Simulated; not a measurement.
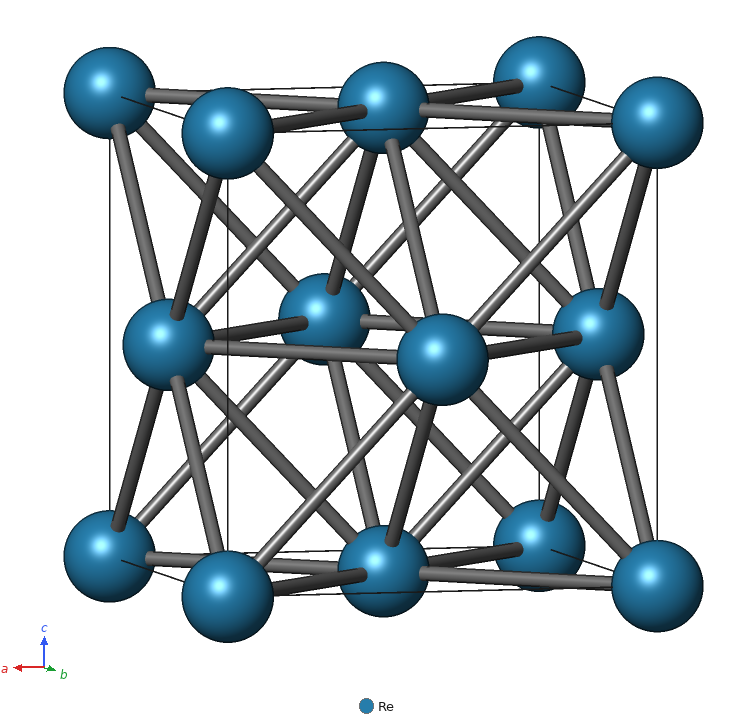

Crystal structure, ball-and-stick style, seen from a general direction. Thin lines show the conventional unit cell, with boundary atoms drawn in all their periodic places.

Re, space group Fmmm (No. 69), a = 3.86 Å, b = 3.95 Å, c = 4.04 Å, α = 90.00°, β = 90.00°, γ = 90.00°.

Computational set-up: unnamed code, DFT PBEsol, scalar-relativistic, plane waves, PAW, cutoff 420 eV, k-points about 0.14 Å⁻¹ apart, Gaussian smearing of 0.15 eV, no spin polarisation.

Question: How large a gap does the method give, if there is one?

Answer: No gap: in this calculation bands cross the Fermi level.

Question: What is the pressure at this volume?

Answer: The computed pressure is -18.2 GPa (stretched: it would shrink). The stress isn't hydrostatic: its largest component is 24.3 GPa in size.

The initial geometry was a structure as deposited in the Crystallography Open Database. The cell was then strained or its atoms displaced on purpose. A calculation with the program used it as input.

At this level of theory the cell isn't at rest (stretched, at -18 GPa), so its distances can differ from those at equilibrium, the more so the softer the solid.

Cost: the PBEsol single point behind this took 18 s of wall time on one thread (processor not recorded). The program was a development build.
